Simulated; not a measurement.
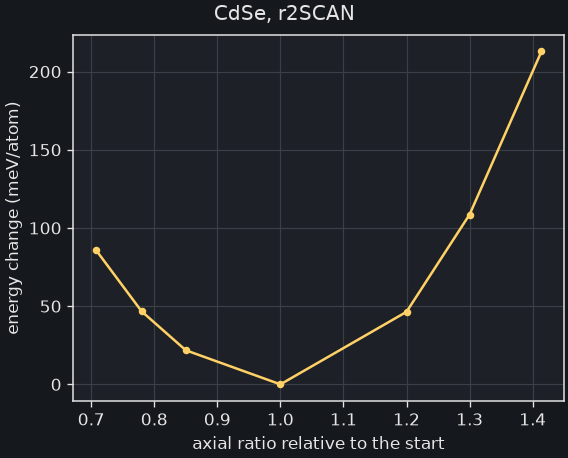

The figure shows the energy change against relative axial ratio for CdSe, space group F-43m (No. 216).

Starting cell:
```
CELL_PARAMETERS angstrom
0.00000 3.07027 3.07027
3.07027 0.00000 3.07027
3.07027 3.07027 0.00000
ATOMIC_POSITIONS crystal
Cd 0.00000 0.00000 0.00000
Se 0.75000 0.75000 0.75000
```

Calculation: deformation of a crystal at fixed volume, lengths along the axis scaled against those across it, fractional coordinates fixed, by plane-wave density functional theory with PAW datasets, free energies less that of the undisturbed cell, pressure positive in compression; scalar-relativistic. Level: r2SCAN, no spin polarisation.

- wave cutoff: 500 eV
- k mesh: 8×8×8
- occupations: Gaussian
- smearing width: 0.05 eV
- k shift: (0, 0, 0) (mesh steps)
- start: as given
- path: tetragonal
- axis direction: (0, 0, 1) (Cartesian unit vector)

From this curve and the settings, what does the calculation give for the pressure and gap on the k mesh at the same points?

The pressure goes from −2.769 GPa at relative axial ratio 0.707 to −2.313 GPa at 1.414, not monotonically, with a high of −0.175 GPa at 1.000. The gap on the k mesh is zero at relative axial ratio 1.414 and open elsewhere, at most 1.032 eV at 1.000.

```csv
axial ratio relative to the start,pressure (GPa),gap on the k mesh (eV)
0.707,-2.769,0.424
0.780,-1.577,0.613
0.850,-0.791,0.746
1.000,-0.175,1.032
1.200,-0.891,0.658
1.300,-1.555,0.320
1.414,-2.313,0.000
```

Caveats: gap closes along the scan on a mesh chosen for the insulator; reference crystal is not relaxed.

Timing: 7 of the runs behind this (r2SCAN single point; inputs of 2 atoms) took 6.7 to 14 s of wall time each (median 13 s), on one thread (processor not recorded). Launch command: `dft run input.yaml --threads 1 --pin off --max-ram 1228MiB --backend cpu --events-out ev --progress --plain --runs-dir out`. The program was a development build.
